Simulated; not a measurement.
System: TiW (interface cell).

The calculation's input:

```
crystal:
  lattice:
    - [2.8405558791, 0.0, 0.0]
    - [0.0, 2.8405558791, 0.0]
    - [14.1997812796, 14.1997812796, 20.6675661163]
  atoms:
    - { symbol: W, position: [0.379063057, 0.379063057, 0.0241924955] }
    - { symbol: W, position: [0.3932408959, 0.3932408959, 0.1213774428] }
    - { symbol: W, position: [0.4074187349, 0.4074187349, 0.2185623901] }
    - { symbol: W, position: [0.4215965738, 0.4215965738, 0.3157473375] }
    - { symbol: W, position: [0.4357744128, 0.4357744128, 0.4129322848] }
    - { symbol: Ti, position: [0.4357744128, 0.4357744128, 0.5129322848] }
    - { symbol: Ti, position: [0.4215965738, 0.4215965738, 0.6157473375] }
    - { symbol: Ti, position: [0.4074187349, 0.4074187349, 0.7185623901] }
    - { symbol: Ti, position: [0.3932408959, 0.3932408959, 0.8213774428] }
    - { symbol: Ti, position: [0.379063057, 0.379063057, 0.9241924955] }
basis:
  ecutwfc: 500
kpoints:
  mp_grid: { grid: [12, 12, 2] }
hamiltonian:
  xc: r2scan
scf:
  occupations: { method: gaussian, width: 0.1 }
output:
  forces: true
  stress: true
  eigenvalues: true
  populations: true
  write_density: true
  write_potential: true
  elf: true
  volumetric_format: npy
relax:
  adjacent_minimum: "off"
  f_tol: 0.02
  max_steps: 70
  cell: { fix: [a, b, gamma], stress_tol: 0.15 }
```

Command:

```sh
dft run input.yaml --threads 2 --pin off --max-ram 5120MiB --backend cpu --events-out ev --progress --plain --runs-dir out
```

The fields are those of the run's last geometry, not of the input's.

Computed without spin polarisation.

All numbers below come from DFT r2SCAN, scalar-relativistic, plane waves, PAW.

**Predict the valence pseudo-density and electron localisation function between the atoms.**

Ti–Ti (2.84 Å): ρ is about 0.19 e/Å³ halfway; the ELF is about 0.20 at the midpoint; no shared electron pair shows on this line.
W–W (2.84 Å): the density is about 0.36 e/Å³ at the midpoint; the ELF is about 0.35 at the midpoint.
W–W (2.89 Å): ρ is about 0.34 e/Å³ halfway; the ELF is about 0.35 at the midpoint.
Ti–W (2.90 Å): the density is about 0.26 e/Å³ at the midpoint; the ELF is about 0.30 at the midpoint.

**Does the calculation make it a metal, or give it a gap?**

It has no gap at the Fermi level at this level of theory.

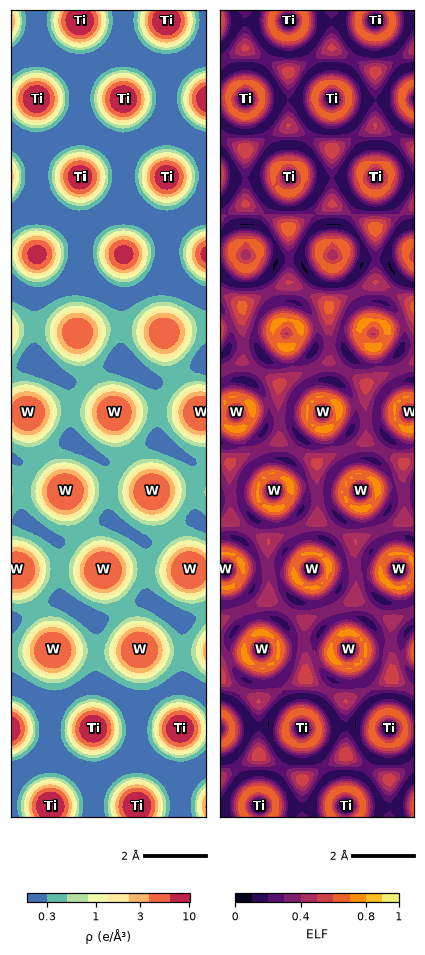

Computed valence pseudo-density and electron localisation function on the (100) plane of the calculation cell, in this order. Atoms just off the plane (W, 0.3 Å away and Ti, 0.3 Å away) can leave unmarked features too.

In a PAW calculation such maps are meaningful between the atoms, not at the nuclei.

Timing: the r2SCAN cell relaxation behind this (10 atoms in its input) took 22 min of wall time on 2 threads of Intel Xeon Platinum 8259CL (Skylake/Cascade Lake), with a peak memory of 1.8 GiB. The host was shared, and the program was a development build.
